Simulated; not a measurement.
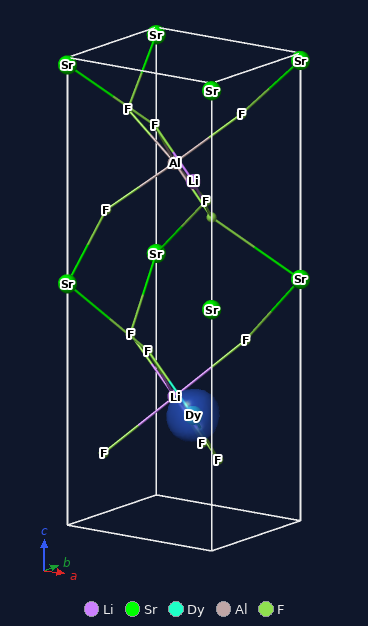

Figure. Sr2Li2DyAlF12 (cell with a defect). Isosurface of the spin density at +1.5 e/Å³ (blue), seen slightly off an axis. Sticks mark near contacts.

The SCF solution may not be the lowest one; Hubbard U of 6 eV on Dy f only; spin-polarised.

The calculation used DFT PBE+U, scalar-relativistic, plane waves, PAW.

The density is the valence pseudo-density of a PAW calculation; it isn't the true density close to the nuclei.

Question: Which atoms carry the moments, and with what signs?

Answer: The largest spin moments sit on Dy: +4.9 μB in one cell of 18 atoms: a single local moment. The cell of the calculation (18 atoms) carries 5.0 μB of net spin moment.

Time and hardware: the PBE+U relaxation behind this (18 atoms in its input) took 29 s of wall time on 8 threads of Arm Neoverse V2, with a peak memory of 1.1 GiB. The host was shared with other jobs. The program was a development build.
